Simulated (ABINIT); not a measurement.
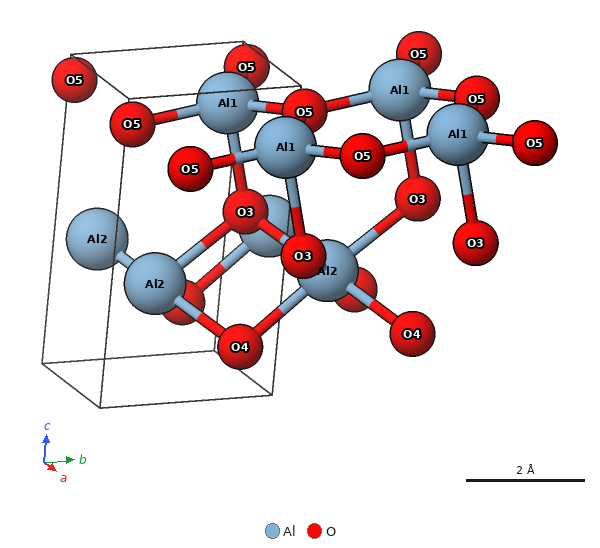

Fig. 1: The input geometry (ball-and-stick view of the reduced cell, repeated 2 × 2 × 1, seen slightly off an axis; atoms are numbered from 1 in the order of the input). An atom can appear more than once, as a periodic image.

# Al2O3: single-point calculation

- system: Al2O3 (P1, 5 atoms in the cell)
- method: Kohn-Sham DFT of a periodic cell, PBE, JTH PAW PBE v2.0, no spin polarisation (ABINIT 10.8.3)

The structure derives from a Materials Project entry.

## Output
```
.Version 10.8.3 of ABINIT
 Symmetries : space group P1 (#  1); Bravais aP (primitive triclinic)
================================================================================
 Values of the parameters that define the memory need of the present run
     intxc =       0    ionmov =       0      iscf =      17    lmnmax =       8
     lnmax =       4     mgfft =      50  mpssoang =       2    mqgrid =    3001
     natom =       5  nloc_mem =       2    nspden =       1   nspinor =       1
    nsppol =       1      nsym =       1    n1xccc =       1    ntypat =       2
    occopt =       3   xclevel =       2
       mpw =        1618          nfft =      125000          nkpt =         504
 PAW method is used; the additional fine FFT grid is defined by:
   mgfftf=        72    nfftf =    373248
================================================================================
================================================================================

--------------------------------------------------------------------------------
------------- Echo of variables that govern the present computation ------------
--------------------------------------------------------------------------------
 -outvars: echo values of preprocessed input variables --------
            acell      1.1378970091E+01  1.1378970091E+01  1.1378970091E+01 Bohr
              amu      2.69815390E+01  1.59994000E+01
          chkprim           0
      chksymtnons           0
             ecut      2.30000000E+01 Hartree
           enunit           2
                       outvar_i_n : Printing only first  50 k-points.
              ixc          11
                       outvar_i_n : Printing only first  50 k-points.
         kptrlatt       10    0    0      0   10    0      0    0   10
          kptrlen      5.67236539E+01
            natom           5
            nband          16
            ngfft          50      50      50
          ngfftdg          72      72      72
             nkpt         504
            nstep         100
             nsym           1
           ntypat           2
                       prtocc : prtvol=0, do not print more k-points.
           occopt           3
        pawecutdg      4.50000000E+01 Hartree
         pawxcdev           0
        prtebands           0
           prteig           0
           prtpot           1
         prtvclmb           1
           prtvha           1
            prtwf           0
            rprim      2.4924775020E-01  1.4390325570E-01  9.5768857780E-01
                      -2.4924775020E-01  1.4390325570E-01  9.5768857780E-01
                       0.0000000000E+00 -2.8780651130E-01  9.5768857780E-01
          spgroup           1
           tolsym      1.00000000E-06
           tolvrs      1.00000000E-09
           tsmear      1.83746611E-03 Hartree
            typat      1  1  2  2  2
           useylm           1
                       outvars : Printing only first  50 k-points.
           xangst      1.6069528646E-02 -6.6461471428E-04  5.2721200357E+00
                       2.7304841193E-02 -1.8114438155E-02  1.3965187318E+01
                      -1.3135380098E-02 -1.4557404692E-03  3.3107972466E+00
                       1.3771737635E-02  3.4175245770E-03  7.2550853016E+00
                       1.3452058023E-02 -3.8080613381E-02  1.6826757561E+01
            xcart      3.0367008113E-02 -1.2559397892E-03  9.9628629704E+00
                       5.1598671766E-02 -3.4231327039E-02  2.6390379328E+01
                      -2.4822270945E-02 -2.7509507972E-03  6.2565000544E+00
                       2.6024812407E-02  6.4581854790E-03  1.3710124240E+01
                       2.5420705493E-02 -7.1961929997E-02  3.1797963378E+01
             xred      3.0997000000E-01  2.9926300000E-01  3.0500000000E-01
                       8.1284200000E-01  7.9464900000E-01  8.1419800000E-01
                       1.8671800000E-01  1.9547000000E-01  1.9193400000E-01
                       4.2461100000E-01  4.1543500000E-01  4.1805100000E-01
                       9.6979400000E-01  9.6083100000E-01  9.8728600000E-01
            znucl       13.00000    8.00000

================================================================================

 chkinp: Checking input parameters for consistency.

================================================================================
== DATASET  1 ==================================================================

--- !DatasetInfo
iteration_state: {dtset: 1, }
dimensions: {natom: 5, nkpt: 504, mband: 16, nsppol: 1, nspinor: 1, nspden: 1, mpw: 1618, }
cutoff_energies: {ecut:  23.0, pawecutdg:  45.0, }
electrons: {nelect:   2.40000000E+01, charge:   0.00000000E+00, occopt:   3.00000000E+00, tsmear:   1.83746611E-03, }
meta: {optdriver: 0, ionmov: 0, optcell: 0, iscf: 17, paral_kgb: 0, }
...

 Exchange-correlation functional for the present dataset will be:
  GGA: Perdew-Burke-Ernzerhof functional - ixc=11
  J.P.Perdew, K.Burke, M.Ernzerhof, PRL 77, 3865 (1996)

 Real(R)+Recip(G) space primitive vectors, cartesian coordinates (Bohr,Bohr^-1):
 R(1)=  2.8361827  1.6374708 10.8975097  G(1)=  0.1762933  0.1017830  0.0305880
 R(2)= -2.8361827  1.6374708 10.8975097  G(2)= -0.1762933  0.1017830  0.0305880
 R(3)=  0.0000000 -3.2749417 10.8975097  G(3)=  0.0000000 -0.2035660  0.0305880
 Unit cell volume ucvol=  3.0365909E+02 bohr^3
 Angles (23,13,12)=  2.88660048E+01  2.88660048E+01  2.88660048E+01 degrees

 Coarse grid specifications (used for wave-functions):

 getcut: wavevector=  0.0000  0.0000  0.0000  ngfft=  50  50  50
         ecut(hartree)=     23.000   => boxcut(ratio)=   2.03545

 Fine grid specifications (used for densities):

 getcut: wavevector=  0.0000  0.0000  0.0000  ngfft=  72  72  72
         ecut(hartree)=     45.000   => boxcut(ratio)=   2.09642

--- Pseudopotential description ------------------------------------------------
- pspini: atom type   1  psp file is ./Al.GGA_PBE-JTH.xml
 Pseudopotential format is: paw10
 basis_size (lnmax)=  4 (lmn_size=  8), orbitals=   0   0   1   1
 Spheres core radius: rc_sph= 1.90363307
 Shapefunction is SIN type: shapef(r)=[sin(pi*r/rshp)/(pi*r/rshp)]**2
 Radius for shape functions =  1.60786206
 Compensation charge density is not taken into account in XC energy/potential

- pspini: atom type   2  psp file is ./O.GGA_PBE-JTH.xml
 Pseudopotential format is: paw10
 basis_size (lnmax)=  4 (lmn_size=  8), orbitals=   0   0   1   1
 Spheres core radius: rc_sph= 1.41465230
 Shapefunction is SIN type: shapef(r)=[sin(pi*r/rshp)/(pi*r/rshp)]**2
 Radius for shape functions =  1.20231231
 Compensation charge density is not taken into account in XC energy/potential

   1.55314922E+02                                ecore*ucvol(ha*bohr**3)
--------------------------------------------------------------------------------

================================================================================

--- !BeginCycle
iteration_state: {dtset: 1, }
solver: {iscf: 17, nstep: 100, nline: 4, wfoptalg: 10, }
tolerances: {tolvrs: 1.00E-09, }
...

     iter   Etot(hartree)      deltaE(h)  residm     nres2
 ETOT  1  -53.072642961203    -5.307E+01 1.720E-01 2.590E+02
 ETOT  2  -52.973954831618     9.869E-02 1.847E-02 8.331E+01
 ETOT  3  -52.954282724634     1.967E-02 7.467E-03 6.218E+00
 ETOT  4  -52.954360051249    -7.733E-05 2.726E-03 1.562E-01
 ETOT  5  -52.954361628004    -1.577E-06 1.498E-03 3.471E-02
 ETOT  6  -52.954375567036    -1.394E-05 1.567E-03 1.423E-02
 ETOT  7  -52.954370496965     5.070E-06 9.537E-04 1.653E-03
 ETOT  8  -52.954370223334     2.736E-07 6.459E-04 2.451E-04
 ETOT  9  -52.954369904685     3.186E-07 9.219E-04 4.354E-05
 ETOT 10  -52.954369908961    -4.277E-09 7.603E-04 1.014E-05
 ETOT 11  -52.954369903343     5.618E-09 5.184E-04 4.951E-06
 ETOT 12  -52.954369901551     1.792E-09 3.230E-04 7.209E-07
 ETOT 13  -52.954369901333     2.185E-10 1.694E-04 1.059E-07
 ETOT 14  -52.954369901290     4.280E-11 9.077E-05 1.548E-08
 ETOT 15  -52.954369901293    -3.297E-12 7.910E-05 3.355E-09
 ETOT 16  -52.954369901291     1.805E-12 4.770E-05 2.844E-10

 At SCF step   16       nres2   =  2.84E-10 < tolvrs=  1.00E-09 =>converged.

 Cartesian components of stress tensor (hartree/bohr^3)
  sigma(1 1)= -4.72485002E-04  sigma(3 2)= -3.82593978E-06
  sigma(2 2)= -2.21821059E-04  sigma(3 1)= -1.75805715E-05
  sigma(3 3)= -2.12118396E-04  sigma(2 1)=  8.63238538E-07

--- !ResultsGS
iteration_state: {dtset: 1, }
comment   : Summary of ground state results
lattice_vectors:
- [  2.8361827,   1.6374708,  10.8975097, ]
- [ -2.8361827,   1.6374708,  10.8975097, ]
- [  0.0000000,  -3.2749417,  10.8975097, ]
lattice_lengths: [  11.37897,   11.37897,   11.37897, ]
lattice_angles: [ 28.866,  28.866,  28.866, ] # degrees, (23, 13, 12)
lattice_volume:   3.0365909E+02
convergence: {deltae:  1.805E-12, res2:  2.844E-10, residm:  4.770E-05, diffor: null, }
etotal    :  -5.29543699E+01
entropy   :   0.00000000E+00
fermie    :   3.08020791E-01
cartesian_stress_tensor: # hartree/bohr^3
- [ -4.72485002E-04,   8.63238538E-07,  -1.75805715E-05, ]
- [  8.63238538E-07,  -2.21821059E-04,  -3.82593978E-06, ]
- [ -1.75805715E-05,  -3.82593978E-06,  -2.12118396E-04, ]
pressure_GPa:   8.8893E+00
xred      :
- [  3.0997E-01,   2.9926E-01,   3.0500E-01, Al]
- [  8.1284E-01,   7.9465E-01,   8.1420E-01, Al]
- [  1.8672E-01,   1.9547E-01,   1.9193E-01,  O]
- [  4.2461E-01,   4.1543E-01,   4.1805E-01,  O]
- [  9.6979E-01,   9.6083E-01,   9.8729E-01,  O]
cartesian_forces: # hartree/bohr
- [ -2.34072701E-03,  -1.80401436E-02,   8.74787638E-03, ]
- [ -5.43045682E-03,   3.82942691E-03,  -1.25335825E-02, ]
- [  7.14603672E-03,  -2.71659231E-03,   2.34875075E-02, ]
- [ -1.55221864E-04,  -3.57610926E-03,  -1.41678646E-02, ]
- [  7.80368977E-04,   2.05034182E-02,  -5.53393680E-03, ]
force_length_stats: {min:   1.41860869E-02, max:   2.47003790E-02, mean:   1.89872731E-02, }
...

 Integrated electronic density in atomic spheres:
 ------------------------------------------------
 Atom  Sphere_radius  Integrated_density
    1        1.90363          0.99629505
    2        1.90363          0.77833417
    3        1.41465          4.65505040
    4        1.41465          4.63295272
    5        1.41465          4.76133338

================================================================================

 ----iterations are completed or convergence reached----

 Mean square residual over all n,k,spin=   23.145E-09; max=  47.698E-06
 reduced coordinates (array xred) for    5 atoms
       0.309970000000      0.299263000000      0.305000000000
       0.812842000000      0.794649000000      0.814198000000
       0.186718000000      0.195470000000      0.191934000000
       0.424611000000      0.415435000000      0.418051000000
       0.969794000000      0.960831000000      0.987286000000
 rms dE/dt=  1.5836E-01; max dE/dt=  1.6071E-01; dE/dt below (all hartree)
    1      -0.059135218606     -0.072430964366     -0.154406547649
    2       0.145731939519      0.114910117276      0.149129924305
    3      -0.271758554771     -0.231241910329     -0.264848083447
    4       0.160706363944      0.159807601910      0.142686830185
    5       0.024535021682      0.028943272750      0.127457567030

 cartesian coordinates (angstrom) at end:
    1      0.01606952864592    -0.00066461471428     5.27212003568739
    2      0.02730484119317    -0.01811443815548    13.96518731778853
    3     -0.01313538009798    -0.00145574046921     3.31079724657600
    4      0.01377173763472     0.00341752457695     7.25508530160058
    5      0.01345205802311    -0.03808061338133    16.82675756120445

 cartesian forces (hartree/bohr) at end:
    1     -0.00234072700590    -0.01804014358816     0.00874787637534
    2     -0.00543045682396     0.00382942691025    -0.01253358247657
    3      0.00714603671724    -0.00271659230744     0.02348750747487
    4     -0.00015522186392    -0.00357610926010    -0.01416786457353
    5      0.00078036897654     0.02050341824545    -0.00553393680011
 frms,max,avg= 1.1207050E-02 2.3487507E-02  -3.224E-06 -5.759E-07 -5.344E-07 h/b

 cartesian forces (eV/Angstrom) at end:
    1     -0.12036502212254    -0.92766148150205     0.44983388955224
    2     -0.27924531741836     0.19691704910817    -0.64450272426753
    3      0.36746398251137    -0.13969279303350     1.20777619504257
    4     -0.00798182916579    -0.18389093180047    -0.72854088858949
    5      0.04012818619532     1.05432815722784    -0.28456647173779
 frms,max,avg= 5.7628968E-01 1.2077762E+00  -1.658E-04 -2.961E-05 -2.748E-05 e/A
 length scales= 11.378970091100 11.378970091100 11.378970091100 bohr
              =  6.021491651672  6.021491651672  6.021491651672 angstroms
 Fermi (or HOMO) energy (hartree) =   0.30802   Average Vxc (hartree)=  -0.40617
 Eigenvalues (hartree) for nkpt= 504  k points:
 kpt#   1, nband= 16, wtk=  0.00100, kpt=  0.0000  0.0000  0.0000 (reduced coord)
  -0.46564   -0.40288   -0.34947    0.08669    0.10136    0.11649    0.12241    0.19263
   0.19441    0.23245    0.23540    0.26800    0.42327    0.54832    0.55924    0.72175
      occupation numbers for kpt#   1
   2.00000    2.00000    2.00000    2.00000    2.00000    2.00000    2.00000    2.00000
   2.00000    2.00000    2.00000    2.00000    0.00000    0.00000    0.00000    0.00000
 prteigrs : prtvol=0 or 1, do not print more k-points.

 Fermi (or HOMO) energy (eV) =   8.38167   Average Vxc (eV)= -11.05252
 Eigenvalues (   eV  ) for nkpt= 504  k points:
 kpt#   1, nband= 16, wtk=  0.00100, kpt=  0.0000  0.0000  0.0000 (reduced coord)
 -12.67059  -10.96305   -9.50956    2.35901    2.75810    3.16991    3.33108    5.24176
   5.29021    6.32532    6.40556    7.29278   11.51767   14.92068   15.21760   19.63992
 prteigrs : prtvol=0 or 1, do not print more k-points.

--- !EnergyTerms
iteration_state     : {dtset: 1, }
comment             : Components of total free energy in Hartree
kinetic             :  2.53223287231122E+01
hartree             :  1.41733299021504E+01
xc                  : -1.12744524087551E+01
Ewald energy        : -4.28947673666675E+01
psp_core            :  5.11477921174505E-01
local_psp           : -4.32996645327838E+01
PAW spherical_terms :  4.50737766556742E+00
internal            : -5.29543700962019E+01
'-kT*entropy'       : -5.87044858149175E-14
total_energy        : -5.29543700962019E+01
total_energy_eV     : -1.44096181810038E+03
...

--- !EnergyTermsDC
iteration_state     : {dtset: 1, }
comment             : '"Double-counting" decomposition of free energy'
band_energy         :  2.07872466751014E-01
Ewald energy        : -4.28947673666675E+01
psp_core            :  5.11477921174505E-01
xc_dc               : -1.13663770648715E+01
PAW spherical_terms :  5.87424142322146E-01
internal            : -5.29543699012913E+01
'-kT*entropy'       : -5.87044858149175E-14
total_energy_dc     : -5.29543699012914E+01
total_energy_dc_eV  : -1.44096181279659E+03
...

--- !EnergyTermsWithPAWCore
iteration_state     : {dtset: 1, }
comment             : 'Components of total free energy, including PAW core contributions'
Total energy        : -7.11725008566602E+02
Total energy DC     : -7.11725008371691E+02
Total energy (eV)   : -1.93670241090299E+04
Total energy DC (eV): -1.93670241037261E+04
...

 Cartesian components of stress tensor (hartree/bohr^3)
  sigma(1 1)= -4.72485002E-04  sigma(3 2)= -3.82593978E-06
  sigma(2 2)= -2.21821059E-04  sigma(3 1)= -1.75805715E-05
  sigma(3 3)= -2.12118396E-04  sigma(2 1)=  8.63238538E-07

-Cartesian components of stress tensor (GPa)         [Pressure=  8.8893E+00 GPa]
- sigma(1 1)= -1.39009887E+01  sigma(3 2)= -1.12563035E-01
- sigma(2 2)= -6.52620089E+00  sigma(3 1)= -5.17238270E-01
- sigma(3 3)= -6.24073866E+00  sigma(2 1)=  2.53973546E-02

== END DATASET(S) ==============================================================
================================================================================

 -outvars: echo values of variables after computation  --------
            acell      1.1378970091E+01  1.1378970091E+01  1.1378970091E+01 Bohr
           etotal     -5.2954369901E+01
            fcart     -2.3407270059E-03 -1.8040143588E-02  8.7478763753E-03
                      -5.4304568240E-03  3.8294269103E-03 -1.2533582477E-02
                       7.1460367172E-03 -2.7165923074E-03  2.3487507475E-02
                      -1.5522186392E-04 -3.5761092601E-03 -1.4167864574E-02
                       7.8036897654E-04  2.0503418245E-02 -5.5339368001E-03
            rprim      2.4924775020E-01  1.4390325570E-01  9.5768857780E-01
                      -2.4924775020E-01  1.4390325570E-01  9.5768857780E-01
                       0.0000000000E+00 -2.8780651130E-01  9.5768857780E-01
           strten     -4.7248500186E-04 -2.2182105946E-04 -2.1211839563E-04
                      -3.8259397797E-06 -1.7580571463E-05  8.6323853810E-07
           xangst      1.6069528646E-02 -6.6461471428E-04  5.2721200357E+00
                       2.7304841193E-02 -1.8114438155E-02  1.3965187318E+01
                      -1.3135380098E-02 -1.4557404692E-03  3.3107972466E+00
                       1.3771737635E-02  3.4175245770E-03  7.2550853016E+00
                       1.3452058023E-02 -3.8080613381E-02  1.6826757561E+01
             xred      3.0997000000E-01  2.9926300000E-01  3.0500000000E-01
                       8.1284200000E-01  7.9464900000E-01  8.1419800000E-01
                       1.8671800000E-01  1.9547000000E-01  1.9193400000E-01
                       4.2461100000E-01  4.1543500000E-01  4.1805100000E-01
                       9.6979400000E-01  9.6083100000E-01  9.8728600000E-01
 Calculation completed.
```

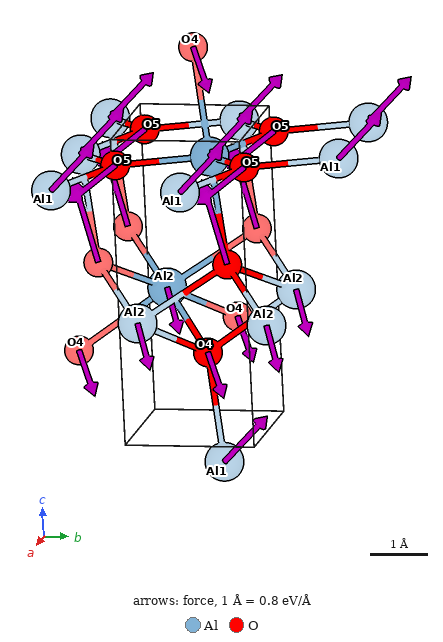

Fig. 2: Forces on the atoms as pink arrows (ball-and-stick view of the reduced cell, seen slightly off an axis; neighbours outside the cell are drawn fainter; atoms are numbered from 1 in the order of the input). The largest act on O3 (1.27 eV/Å); O5 (1.09 eV/Å); Al1 (1.04 eV/Å); O4 (0.75 eV/Å), among others. The geometry is not a stationary point of this energy.

This output came from the following input.

## The input
```
pp_dirpath "./"
pseudos "Al.GGA_PBE-JTH.xml, O.GGA_PBE-JTH.xml"

acell 11.3789700911 11.3789700911 11.3789700911
rprim
     0.2492477502     0.1439032557     0.9576885778
    -0.2492477502     0.1439032557     0.9576885778
     0.0000000000    -0.2878065113     0.9576885778
ntypat 2
znucl 13 8
natom 5
typat 1 1 2 2 2
xred
     0.3099700000     0.2992630000     0.3050000000
     0.8128420000     0.7946490000     0.8141980000
     0.1867180000     0.1954700000     0.1919340000
     0.4246110000     0.4154350000     0.4180510000
     0.9697940000     0.9608310000     0.9872860000
chkprim 0
chksymtnons 0
tolsym 1.0e-6

ecut 625.861884 eV
pawecutdg 45.0
pawxcdev 0

kptopt 1
ngkpt 10 10 10
nshiftk 1
shiftk 0.0 0.0 0.0

ixc 11

nband 16
occopt 3
tsmear 0.05 eV

nstep 100
tolvrs 1.0e-9

iomode 3
prtwf 0
prteig 0
prtebands 0
enunit 2
prtden 1
prtvha 1
prtvclmb 1
prtpot 1
```

Launch command:
```bash
abinit run.abi > log 2>&1
```

## Results in brief

```csv
quantity,value
outcome,converged
space group (tolerance 0.01 Å),P1 (1)
electrons treated,24
free energy,−1440.9618 eV
Fermi energy,8.382 eV
gap on the k-point mesh,4.22 eV
pressure,8.89 GPa
largest force (length of the vector),1.270 eV/Å
hardware,"1 thread of Arm Neoverse V2, 24 GiB of memory available, shared host"
wall time,21 min
peak memory,0.51 GiB
```
